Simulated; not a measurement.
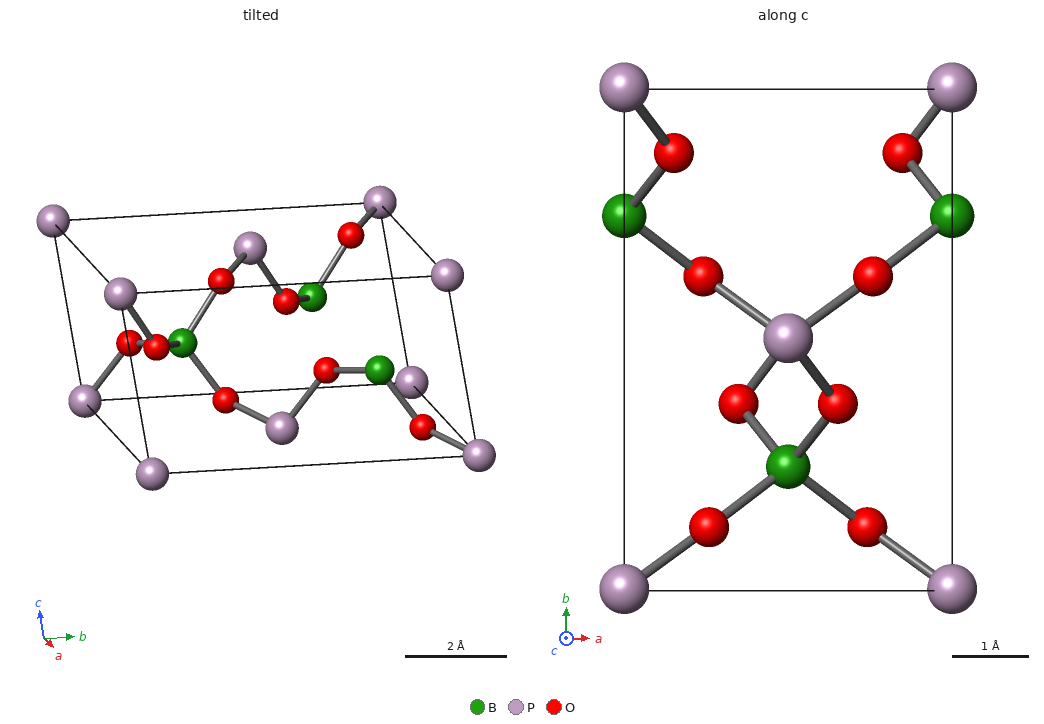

We look at a ball-and-stick model of the crystal slightly off an axis and along the c axis. The parallelepiped is the conventional unit cell.

BPO4, space group C2 (No. 5), a = 5.984 Å, b = 6.658 Å, c = 4.107 Å, α = 90.00°, β = 133.34°, γ = 90.00°. The model was built from a structure based on an entry of the Crystallography Open Database. The cell was then strained or its atoms displaced on purpose. It was the input of a calculation with the program.

This one geometry was computed with an electronic-structure code (DFT, plane waves, PAW) at three levels of theory: PBE, HSE06 and r2SCAN. It was relaxed with r2SCAN and then strained.

Question: Which level gives the highest pressure at this volume, and what does that say about its equilibrium volume?

Answer: Highest: PBE (10.3 GPa), which points to the largest equilibrium volume. Lowest, with the smallest volume: HSE06 (2.9 GPa). Levels within 0.5 GPa of each other can't be told apart.

Question: How does the band gap change with the level of theory?

Answer: PBE: a gap of 7.52 eV, indirect; r2SCAN: a gap of 8.25 eV, indirect; HSE06: a gap of 9.51 eV, indirect.

Question: Collect the results in a table.

Answer:
| level | cutoff (eV) | k-mesh of the run's cell | gap (eV) | pressure (GPa) |
| --- | --- | --- | --- | --- |
| PBE | 420 | 8×8×8 | 7.52 | 10.3 |
| HSE06 | 420 | 6×6×6 | 9.51 | 2.9 |
| r2SCAN | 500 | 8×8×8 | 8.25 | 3.6 |

Gaps are taken on the k-mesh, the band path or extra points of each run.

Wall times with 6 atoms in the input: PBE single point, 7.9 s; r2SCAN single point, 17 s; HSE06 single point, 1.7 min. They ran on 4 threads of Arm Neoverse V1. Launch command: `dft run input.yaml --threads 4 --pin off --max-ram 4608MiB --backend cpu --events-out ev --progress --plain --runs-dir out`. Each time covers all that its run computed. The hosts were shared, and the program was a development build.
